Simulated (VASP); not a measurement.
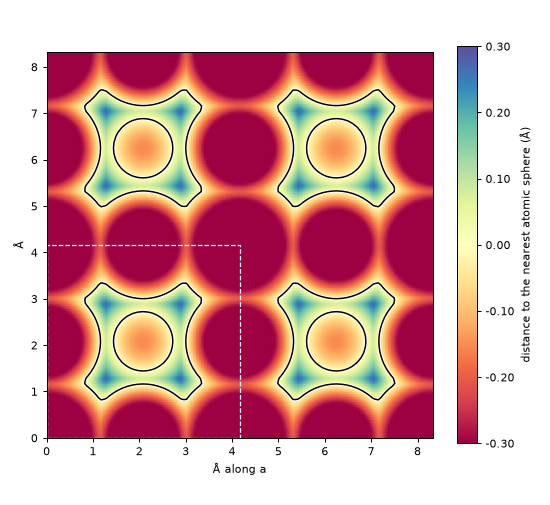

Map of the distance to the nearest atomic sphere in YBRh3 (Pm-3m, No. 221), computed on the section z = 0.696 (parallel to a and b; the dashed line is one cell). The black line marks the spheres' surfaces; positive values are empty space; unlabelled circles belong to atoms above or below the section.

The atoms' radii are covalent radii (Cordero): Rh 1.42 Å, Y 1.90 Å, B 0.84 Å.

Source of the atomic positions: an entry of the Crystallography Open Database, as set up for an electronic-structure calculation.

```cif
data_structure
_symmetry_space_group_name_H-M 'P 1'
_symmetry_Int_Tables_number 1
_cell_length_a 4.1641
_cell_length_b 4.1641
_cell_length_c 4.1641
_cell_angle_alpha 90.000
_cell_angle_beta 90.000
_cell_angle_gamma 90.000
_cell_volume 72.20
loop_
_atom_site_label
_atom_site_type_symbol
_atom_site_fract_x
_atom_site_fract_y
_atom_site_fract_z
_atom_site_occupancy
Rh1 Rh 0.50000 0.50000 0.00000 1
Rh2 Rh 0.50000 0.00000 0.50000 1
Rh3 Rh 0.00000 0.50000 0.50000 1
Y1 Y 0.00000 0.00000 0.00000 1
B1 B 0.50000 0.50000 0.50000 1
```

### Where is the largest hole in this section, and how large is it?

At 0.304, 0.696, 0.696 (fractional), where the distance reaches 0.29 Å; it is enclosed by 3 Rh + 1 Y (then 1 B) in a tetrahedral arrangement. It is the largest hole of the crystal.

### How much of the crystal lies outside the spheres?

About 13 % of the cell's volume, and 19 % of this section's area.

### What can pass through?

The largest sphere that fits anywhere has a diameter of 0.59 Å; the largest that can travel through the crystal, about 0.3 Å.

The PBE single point behind this (5 atoms in its input) took 41 s (wall time) on one MPI rank of Intel Xeon Platinum 8559C (Emerald Rapids). The command was `mpirun -np 1 vasp_std > vasp.out`. The host was shared with other jobs, which can slow a run.
